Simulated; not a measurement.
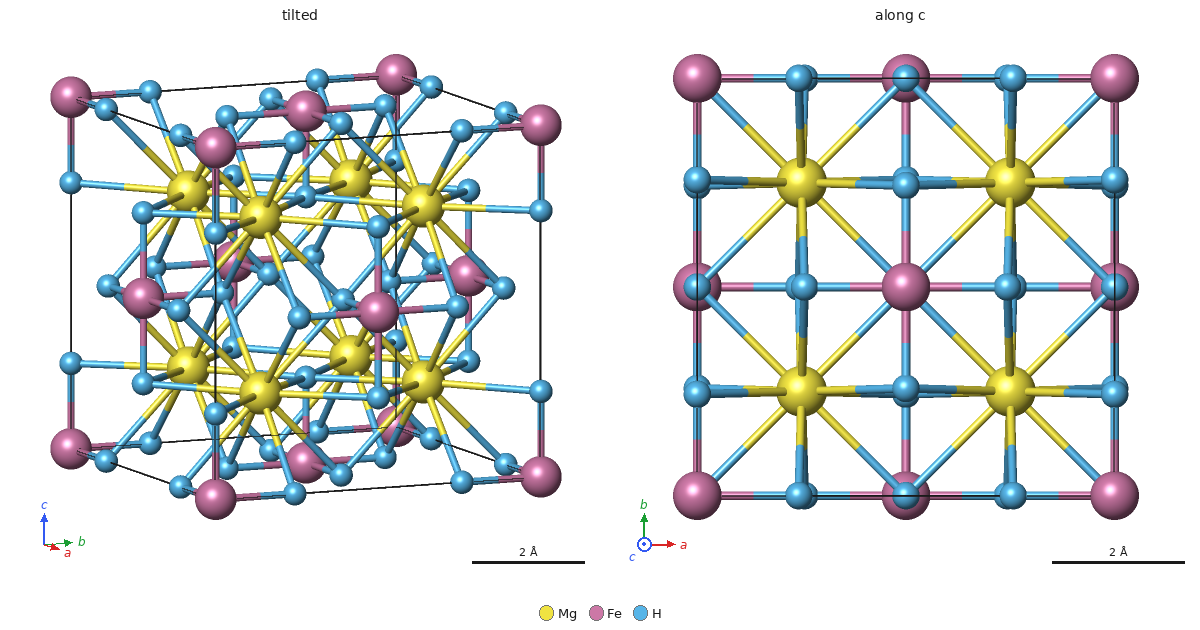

This ball-and-stick model is shown slightly off an axis and along the c axis. Lines trace the edges of the conventional unit cell. Cell: a = 6.36 Å, b = 6.36 Å, c = 6.36 Å, α = 90.00°, β = 90.00°, γ = 90.00°.

It derives from a structure as deposited in the Crystallography Open Database. Earlier steps of the study may have refined or changed the cell and positions. A calculation with the program used it as input.

What structure is drawn here?

Answer. The stoichiometry is Mg2FeH6. The symmetry is that of Fm-3m (No. 225), on a face-centred cubic lattice. The cell comprises 4 formula units: 8 Mg, 4 Fe, 24 H. Mg is linked to twelve H in a cuboctahedral arrangement at about 2.2 Å. Around each Fe lie six H in an octahedral arrangement at about 1.5 Å. Each H atom is coordinated by four Mg and one Fe in a distorted square pyramidal arrangement (about 2.2 Å to Mg, 1.5 Å to Fe). The bonds build a three-dimensional framework.

Calculation details: DFT r2SCAN, scalar-relativistic, plane waves, PAW; E_cut = 500 eV, k-points about 0.21 Å⁻¹ apart, Gaussian smearing of 0.02 eV, no spin polarisation (a spin-restricted run, not always the ground state).

What is the band gap, if any?

Answer. A semiconductor at this level, with a gap of 2.48 eV, direct.

State the Bader charges by element.

Answer. Mg +1.70 e; Fe +0.04 e; H -0.57 e.

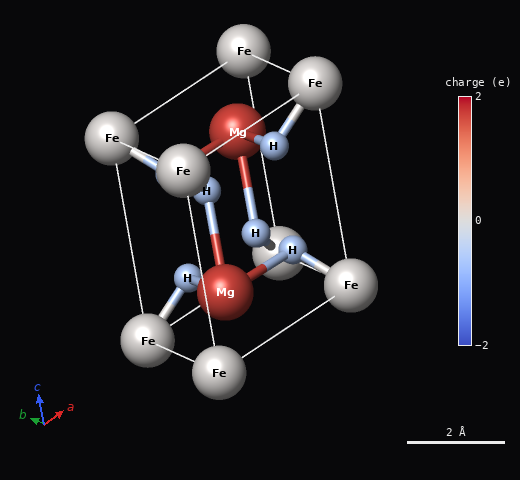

The atoms coloured by those charges. The run's cell of 9 atoms is drawn, so axes and origin can differ from the first picture.

Does this geometry sit at a stationary point of the energy?

Answer. Yes. All forces vanish to within 0.01 eV/Å. The pressure is 0.0 GPa, close to zero.

A run of the r2SCAN single point behind this (9 atoms in its input) took 2.2 min on 2 threads of Intel Xeon at 2.5 GHz (Skylake/Cascade Lake), with a peak memory of 0.62 GiB. Command: `dft run input.yaml --threads 2 --pin off --max-ram 5120MiB --backend cpu --events-out ev --progress --plain --runs-dir out`. The host was shared, so the time is rough. The program was a development build.
